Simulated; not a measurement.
# NiPt: geometry relaxation (part 2 of 2)

Continued. System: NiPt (P4/mmm, 2 atoms in the cell). Method: DFT PBE, scalar-relativistic, plane waves, PAW, spin-polarised; cutoff 420 eV, 16×16×12 k-mesh, Gaussian smearing of 0.1 eV, collinear spins. The structure derives from a Materials Project entry.

Geometry of the input (Å; fractional positions):
```
2.7099  0.0000  0.0000
0.0000  2.7099  0.0000
0.0000  0.0000  3.5783
Ni 0.5000  0.5000  0.5000
Pt 0.0000  0.0000  0.0000
```

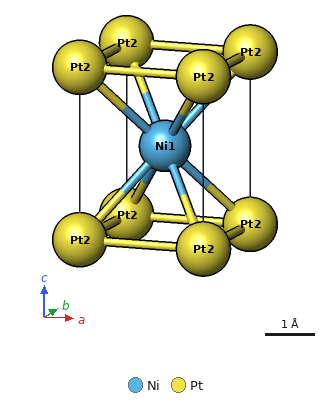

Figure 1. The geometry at step 3 of the log (ball-and-stick view of the cell of the calculation, seen slightly off an axis; atoms are numbered from 1 in the order of the input).

### What the program printed, continued
```
SCF iter   1: F=—  HF=-18362.931884 eV  |F-HF|=—  |Δ(HF+E_count)|=         —  Δρ=3.73e-4 (↑3.26e-4 ↓3.73e-4)  dr2=3.25e-6  dr2_m=1.20e-6  M=1.078 μB ∫|m|=1.176 μB  β_m=0.65  ethr=2.28e-8  ⟨swp⟩=3.1  Hψ=98888  notcnv=0
preconditioner: auto → none  [metal: Δε(μ)=0.001 eV  Ē_g=10.138 eV  σ=0.100 eV  W_gap=0.01  n_scr=2 (ndim 8)  ℏωp=32.1 eV  f_vac=0.000  D(μ)=2.93/eV (n_scr^D=36)]
SCF iter   2: F=—  HF=-18362.932193 eV  |F-HF|=—  |Δ(HF+E_count)|=   3.09e-4  Δρ=1.31e-4 (↑1.16e-4 ↓1.31e-4)  dr2=7.26e-7  dr2_m=1.39e-7  M=1.078 μB ∫|m|=1.176 μB  β_m=0.56  ethr=9.03e-9  ⟨swp⟩=2.3  Hψ=19278  notcnv=0
SCF iter   3: F=—  HF=-18362.932228 eV  |F-HF|=—  |Δ(HF+E_count)|=   3.48e-5  Δρ=6.28e-5 (↑5.74e-5 ↓6.28e-5)  dr2=5.39e-7  dr2_m=2.73e-8  M=1.078 μB ∫|m|=1.176 μB  β_m=0.50  ethr=2.02e-9  ⟨swp⟩=2.0  Hψ=24678  notcnv=0
SCF iter   4: F=—  HF=-18362.932236 eV  |F-HF|=—  |Δ(HF+E_count)|=   7.94e-6  Δρ=1.44e-5 (↑7.49e-6 ↓1.44e-5)  dr2=5.18e-8  dr2_m=5.28e-9  M=1.078 μB ∫|m|=1.176 μB  β_m=0.47  ethr=1.50e-9  ⟨swp⟩=2.2  Hψ=20207  notcnv=0
SCF iter   5: F=—  HF=-18362.932236 eV  |F-HF|=—  |Δ(HF+E_count)|=   1.25e-7  Δρ=9.56e-6 (↑3.63e-6 ↓9.56e-6)  dr2=1.47e-8  dr2_m=7.04e-9  M=1.078 μB ∫|m|=1.176 μB  β_m=0.73  ethr=1.44e-10  ⟨swp⟩=2.0  Hψ=17586  notcnv=0
SCF iter   6: F=—  HF=-18362.932236 eV  |F-HF|=—  |Δ(HF+E_count)|=   6.71e-8  Δρ=2.89e-6 (↑2.89e-6 ↓1.17e-6)  dr2=1.02e-9  dr2_m=8.10e-10  M=1.078 μB ∫|m|=1.177 μB  β_m=0.84  ethr=4.09e-11  ⟨swp⟩=2.0  Hψ=24703  notcnv=0
SCF iter   7: F=—  HF=-18362.932242 eV  |F-HF|=—  |Δ(HF+E_count)|=   5.29e-6  Δρ=1.01e-6 (↑1.01e-6 ↓8.40e-7)  dr2=1.75e-10  dr2_m=1.43e-10  M=1.079 μB ∫|m|=1.177 μB  β_m=0.92  ethr=2.84e-12  ⟨swp⟩=2.5  Hψ=24023  notcnv=0
SCF iter   8: F=—  HF=-18362.932242 eV  |F-HF|=—  |Δ(HF+E_count)|=  2.95e-10  Δρ=3.55e-7 (↑1.79e-7 ↓3.55e-7)  dr2=7.34e-11  dr2_m=7.33e-12  M=1.079 μB ∫|m|=1.177 μB  β_m=0.94  ethr=1.00e-12  ⟨swp⟩=2.1  Hψ=18598  notcnv=0
SCF iter   9: F=—  HF=-18362.932242 eV  |F-HF|=—  |Δ(HF+E_count)|=  8.00e-11  Δρ=9.89e-8 (↑4.67e-8 ↓9.89e-8)  dr2=5.40e-12  dr2_m=3.31e-13  M=1.079 μB ∫|m|=1.177 μB  β_m=0.85  ethr=1.00e-12  ⟨swp⟩=2.0  Hψ=18770  notcnv=0
SCF iter  10: F=-18362.932242 eV  HF=-18362.932242 eV  |F-HF|=1.09e-11  |Δ(HF+E_count)|=  7.28e-12  Δρ=1.40e-7 (↑3.55e-8 ↓1.40e-7)  dr2=8.98e-12  dr2_m=9.38e-13  M=1.079 μB ∫|m|=1.177 μB  ethr=1.00e-12  ⟨swp⟩=3.6  Hψ=56231  notcnv=0
SCF 6 converged in 10 iterations: F = -18362.932242 eV  dr2 = 8.98e-12
relax step   6: F+E_penalty+E_count = -18362.93224153 eV  Δ(F+E_penalty+E_count) = -2.215e-4 eV  max|allowed force component| = 1.321e-29 eV/Å  Δτ_max = 0.0000 Å  P = -0.012 GPa  Ω = 26.833 Å³  stress off target by 1.23e-2 GPa  SCF on the basis re-selected at this cell (its energy is not comparable with the rows above)  (10 SCF iters)
```

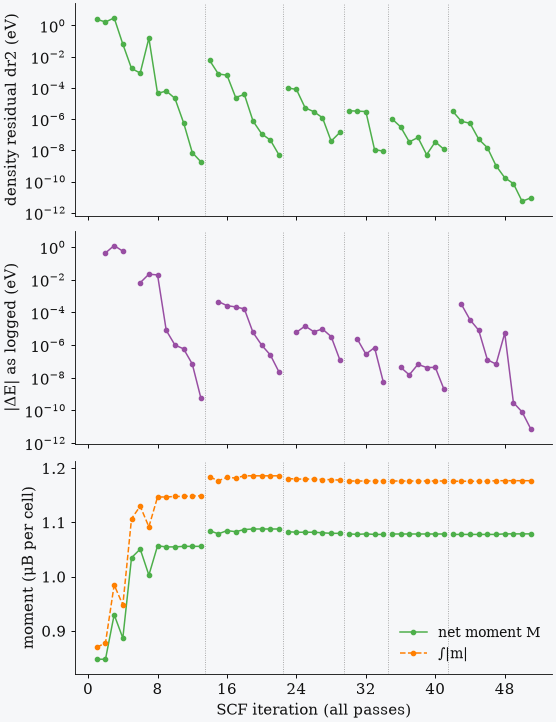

Figure 2. Convergence of the self-consistent field: density residual dr2, size of the energy change and magnetic moment against the SCF iteration. The dotted lines part the SCF passes of the relaxation: geometry steps, rejected trials and re-solves on a re-selected basis. The 6 passes take 5 to 13 iterations each, 51 in all. The net moment goes from 0.8 to 1.1 μB per cell.

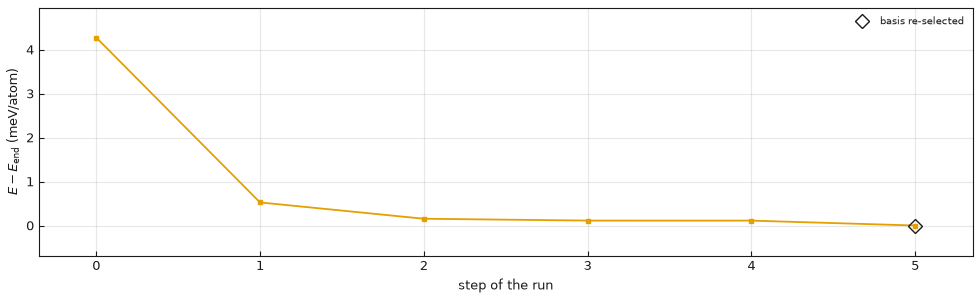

Figure 3. Progress of the relaxation, step by step (the first geometry is step 0 here and step 1 in the log).

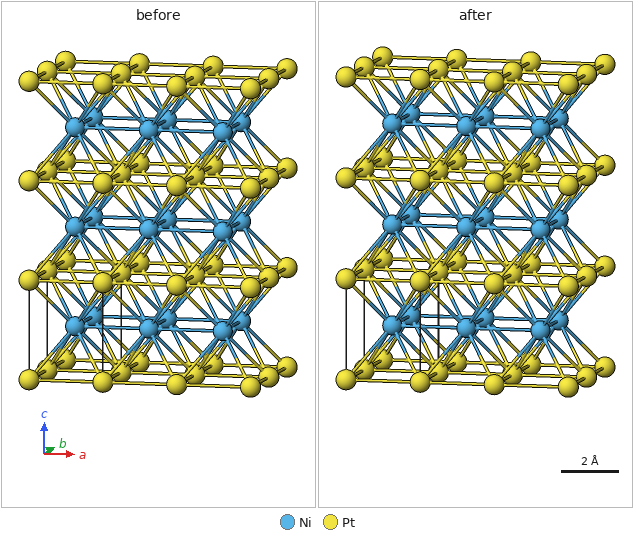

Figure 4. Before (left) and after (right) the relaxation, at one scale (ball-and-stick view of the cell of the calculation, repeated 3 × 2 × 3, seen slightly off an axis). Over 4 geometry steps the energy falls by 4.2 meV per atom. All forces vanish by symmetry, so only the cell relaxes. Pressure: 4.69 GPa at the start and −0.01 GPa at the end. No atom moves by more than 0.005 Å relative to the cell. Cell: a = b 2.710 → 2.719 Å (+0.3 %), c 3.578 → 3.630 Å (+1.4 %). Volume +2.1 %. Among the contacts that change: Ni1–Pt2 2.622 → 2.644 Å, Ni1–Ni1 2.710 → 2.719 Å, Pt2–Pt2 2.710 → 2.719 Å. The space group stays P4/mmm (No. 123). A last SCF at the same geometry on a re-selected plane-wave basis shifts the energy by −0.1 meV per atom. (Atoms are counted from 1 in the order of the input.)

```
basis re-selected at this cell: Δ(F+E_penalty+E_count) = -2.215e-4 eV, ΔP = -0.012 GPa vs the last step (what re-selecting the basis moved, of the pressure what is left beyond the Pulay correction that the steps carried, after the strain that the cell walked since its last selection, with what the two solves' SCF thresholds leave and, on support functions, any second-order correction that the steps lacked; it is no measure of the basis error at this ecutwfc). The dense FFT grid was sized anew with the basis: this SCF ran on 20×20×25 points, the steps before it on 20×20×24, so part of this shift can come from that change (see relax.cell in the input reference). This SCF's stress stands 1.23e-2 GPa from its target on what of the cell is left free (relax.cell.stress_tol is 5.00e-2 GPa) and its largest allowed force component is 1.32e-29 eV/Å (relax.f_tol is 5.00e-3 eV/Å): within both
SCF converged after 10 iterations
Magnetization: 1.0785 μB (18.5393 up, 17.4607 down)
Absolute magnetization: 1.1771 μB (∫|ρ↑−ρ↓|, with the PAW one-centre terms)
Spin contamination: 0.0123 ħ² per cell (⟨S²⟩ above its minimum at these occupations)
Per-site moments (μB) at R_I (Å): [(0.7637967780902712, 1.090612626951267), (0.354815869312615, 1.090612626951267)]
Free energy (F): -18362.932242 eV
Harris-Foulkes:  -18362.932242 eV  (|F-HF|=1.09e-11)
Internal energy: -18362.917586 eV  (E = F + TS)
E sigma→0 (E₀):  -18362.924914 eV
Entropy (-TS):   -0.014656 eV (-7.328 meV/atom)
Fermi energy:    20.328658 eV
--- Per-component energies (eV) ---
  E_band       = -424.889771
  E_kinetic    = 918.855829
  E_local      = -5081.384974  (includes V_loc(G=0)·N_el)
  E_nonlocal   = 837.775994
  E_hartree    = 2064.528504
  E_xc         = -346.259718
  E_vxc        = -411.752299  (∫ρ·V_xc dr)
  E_paw        = -11085.693939  (= ΣΔE_a)
  E_vpaw       = -817.441921  (= ΣTr[D̂ρ^β])
  E_aug_tail   = 0.000678  (compensation charges beyond the density's cutoff)
  E_ewald      = -5670.739959
  E_smearing   = -0.014656  (= −TS)
  E_closure    = -0.000000  (closes the sum)
  Σ components = -18362.932242   (vs F -18362.932242, Δ=0.00e0)
--- Forces (eV/Å), atoms counted from 1 ---
  atom   1  Ni     0.00000000     0.00000000     0.00000000
  atom   2  Pt    -0.00000000    -0.00000000     0.00000000
  max |Σ_I F_I| component: 2.41e-29 eV/Å
--- Stress (GPa, compression-positive) ---
       -0.012271       0.000000       0.000000
        0.000000      -0.012271       0.000000
        0.000000       0.000000      -0.012099
  P = ⅓ Tr σ = -0.0122 GPa (-0.122 kbar)
--- Band table (eV; the first three rows and the last of 630) ---
  k-point 0 ↑: bands = ["-83.2043", "-78.1987", "-43.6635", "-43.5370", "-43.5370", "-32.3900", "-32.3153", "-32.3153", "10.7959", "14.3692", "14.4240", "17.2841", "17.2841", "18.1129", "18.7004", "19.1952", "20.0822", "20.1661", "20.1661", "23.1608", "30.6719", "32.0331", "32.0331"]
  k-point 1 ↑: bands = ["-83.2043", "-78.1987", "-43.6635", "-43.5369", "-43.5369", "-32.3909", "-32.3153", "-32.3153", "10.8866", "14.3919", "14.4586", "17.3153", "17.3153", "18.0775", "18.7187", "19.1600", "20.0611", "20.0849", "20.0849", "22.6915", "31.2553", "32.2222", "32.2222"]
  k-point 2 ↑: bands = ["-83.2043", "-78.1987", "-43.6635", "-43.5369", "-43.5369", "-32.3931", "-32.3153", "-32.3153", "11.1514", "14.4559", "14.5544", "17.4088", "17.4088", "17.9788", "18.7719", "19.0590", "19.8591", "19.8591", "19.9999", "21.6044", "32.6692", "32.7660", "32.7660"]
  k-point 314 ↓: bands = ["-82.2543", "-77.9575", "-42.6948", "-42.6776", "-42.6776", "-32.3400", "-32.3400", "-32.0717", "14.5020", "15.7279", "15.7279", "17.7167", "18.2655", "18.2655", "19.1481", "19.4416", "20.3177", "21.3671", "27.6018", "27.6169", "27.6169", "29.0341", "29.3126"]
--- Relaxed structure (5 steps of the walk, 5 accepted, 1 SCFs on fresh bases) ---
  F+E_penalty+E_count = -18362.93224153 eV   max|allowed force component| = 1.321e-29 eV/Å   (the final SCF, on the basis selected at the relaxed cell)
  cell:  # Å, volume = 26.8334 Å³
    - [2.7188540069905023, 2.742967533302847e-36, 0.0]
    - [2.742967533302847e-36, 2.7188540069905023, 0.0]
    - [0.0, 0.0, 3.629971544081314]
  atoms:
    - { symbol: Ni, position: [0.5, 0.5, 0.5] }
    - { symbol: Pt, position: [1.3325457095349818e-35, 4.441819031783273e-36, 0.0] }
--- Löwdin populations: 2 sites ---
  site symbol       q [e]    m [muB]
     0     Ni     17.6283     0.7368
     1     Pt     18.0091     0.3792
  spilling = 0.010072 (of n_electrons = 36.000000)
```

### File populations.tsv
```
# site	symbol	l	j	q_up	q_dn
# orbitals = lowdin
# n_electrons = 36.000000
# spilling = 0.010072
0	Ni	0_3S	-	0.998404	0.998467
0	Ni	0_4S	-	0.419573	0.430520
0	Ni	1_3P	-	2.999557	2.999492
0	Ni	2_3D	-	4.765028	4.017293
1	Pt	0_5S	-	0.991936	0.991894
1	Pt	0_6S	-	0.523855	0.529519
1	Pt	1_5P	-	2.998055	2.998036
1	Pt	2_5D	-	4.680275	4.295510
```

### Trajectory as extended XYZ (Å, eV, eV/Å), 6 frames, from step=1 to step=6
```
2
Lattice="2.7099 0.0000 0.0000 0.0000 2.7099 0.0000 0.0000 0.0000 3.5783" Properties=species:S:1:pos:R:3:forces:R:3 step=1 energy=-18362.92370 pressure_GPa=4.69
Ni    1.3550    1.3550    1.7892    0.0000   0.0000   0.0000
Pt    0.0000    0.0000    0.0000    0.0000   0.0000   0.0000
2
Lattice="2.7295 0.0000 0.0000 0.0000 2.7295 0.0000 0.0000 0.0000 3.6185" Properties=species:S:1:pos:R:3:forces:R:3 step=2 energy=-18362.93119 pressure_GPa=-1.06
Ni    1.3647    1.3647    1.8093    0.0000   0.0000   0.0000
Pt    0.0000    0.0000    0.0000    0.0000   0.0000   0.0000
2
Lattice="2.7222 0.0000 0.0000 0.0000 2.7222 0.0000 0.0000 0.0000 3.6218" Properties=species:S:1:pos:R:3:forces:R:3 step=3 energy=-18362.93193 pressure_GPa=-0.08
Ni    1.3611    1.3611    1.8109    0.0000   0.0000   0.0000
Pt    0.0000    0.0000    0.0000    0.0000   0.0000   0.0000
2
Lattice="2.7193 0.0000 0.0000 0.0000 2.7193 0.0000 0.0000 0.0000 3.6278" Properties=species:S:1:pos:R:3:forces:R:3 step=4 energy=-18362.93202 pressure_GPa=0.05
Ni    1.3596    1.3596    1.8139    0.0000   0.0000   0.0000
Pt    0.0000    0.0000    0.0000    0.0000   0.0000   0.0000
2
Lattice="2.7189 0.0000 0.0000 0.0000 2.7189 0.0000 0.0000 0.0000 3.6300" Properties=species:S:1:pos:R:3:forces:R:3 step=5 energy=-18362.93202 pressure_GPa=-0.00
Ni    1.3594    1.3594    1.8150    0.0000   0.0000   0.0000
Pt    0.0000    0.0000    0.0000    0.0000   0.0000   0.0000
2
Lattice="2.7189 0.0000 0.0000 0.0000 2.7189 0.0000 0.0000 0.0000 3.6300" Properties=species:S:1:pos:R:3:forces:R:3 step=6 energy=-18362.93224 pressure_GPa=-0.01
Ni    1.3594    1.3594    1.8150    0.0000   0.0000   0.0000
Pt    0.0000    0.0000    0.0000    0.0000   0.0000   0.0000
```

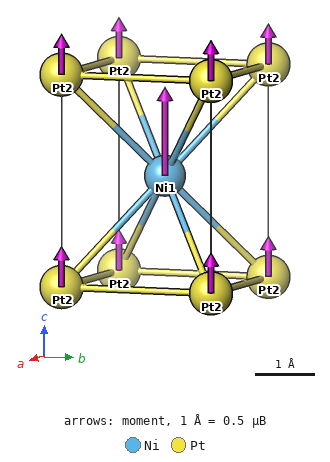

Figure 5. Magnetic moments of the sites as pink arrows (ball-and-stick view of the cell of the calculation, seen slightly off an axis; atoms are numbered from 1 in the order of the input); small moments hardly show. The run is collinear, so the axis drawn is arbitrary. Site moments: Ni1 (0.76 μB); Pt2 (0.35 μB). They are counted near the atoms and needn't add up to the moment of the cell.

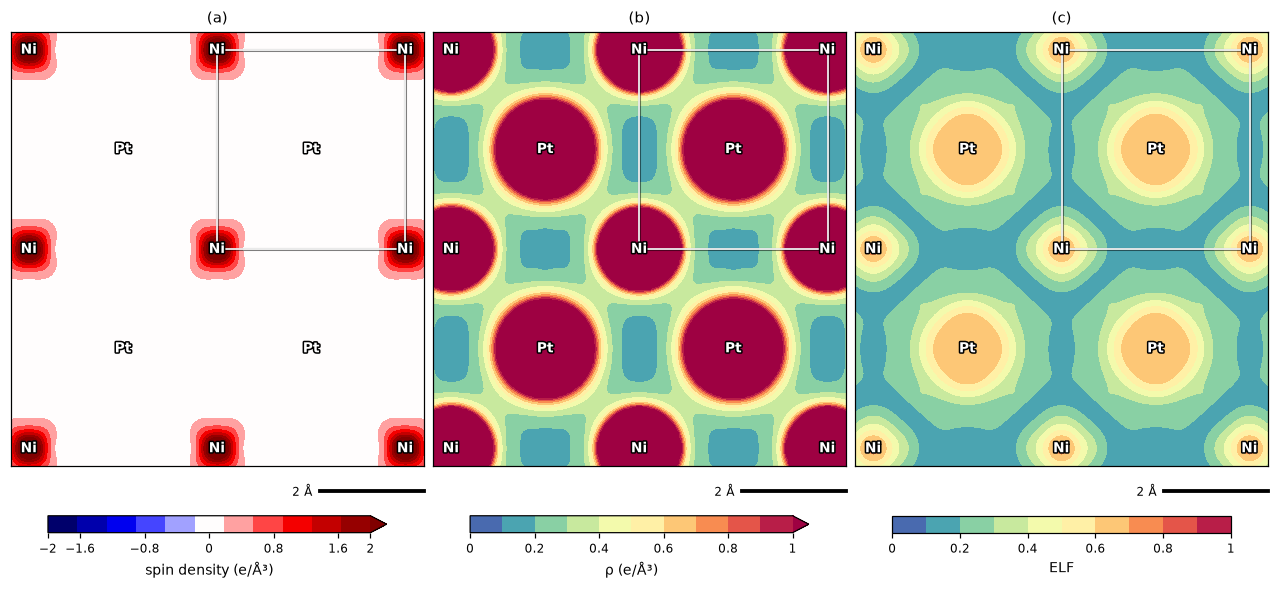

Figure 6. (a) spin density; (b) valence pseudo-density; (c) ELF on the (11̄0) plane of the conventional cell. The section cuts through Ni and Pt sites. Ni–Pt (2.64 Å): ρ at the midpoint is about 0.36 e/Å³; the ELF is about 0.30 at the midpoint; no localised pair between them. Away from the nuclei the density in this plane falls to 0.13 e/Å³ at its lowest. The strong features right at Ni and Pt lie inside the PAW spheres (semicore, d or f shells) and say nothing about bonding. The cell of the calculation (2 atoms) carries 1.1 μB net. The fields are those of the smooth PAW valence density.

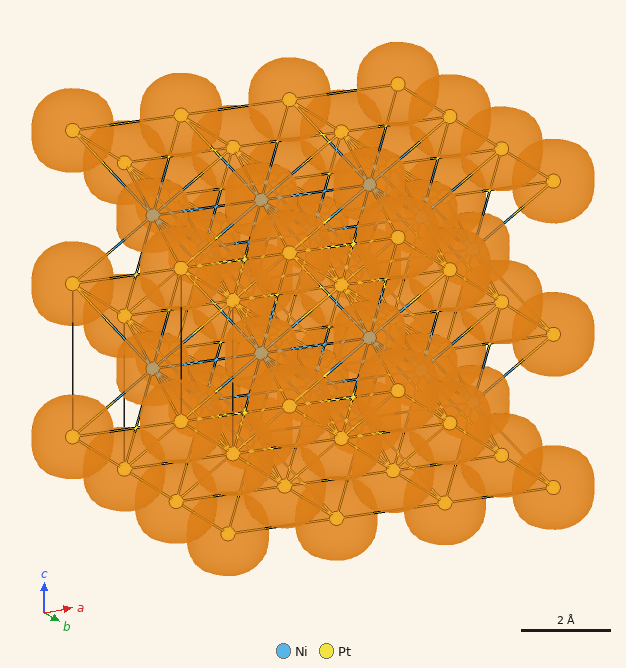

Figure 7. Isosurface of the spin density (up minus down) at +0.03 e/Å³ (orange), seen at an oblique angle. Sticks mark near contacts. The outline is the cell set on symmetry axes. The cell of the calculation (2 atoms) carries 1.1 μB net.

### Key numbers

| quantity | value |
| --- | --- |
| outcome | converged |
| space group (tolerance 0.01 Å) | P4/mmm (123) |
| electrons treated | 36 |
| free energy | −18362.9322 eV |
| Fermi energy | 20.329 eV |
| gap on the k-point mesh | none (metallic) |
| net moment of the cell | 1.08 μB |
| integrated absolute moment | 1.18 μB |
| pressure | −0.01 GPa |
| final volume | 26.83 Å³ |
| largest force (length of the vector) at the end | under 0.001 eV/Å |
| final cell | a = 2.719 Å, b = 2.719 Å, c = 3.630 Å, α = 90.00°, β = 90.00°, γ = 90.00° |
| hardware | 1 thread of Arm Neoverse N1, 98 GiB of memory available, shared host |
| wall time | 4.8 min |
| peak memory | 0.58 GiB |

### Notes

Spin–orbit coupling is left out, which matters for Pt.
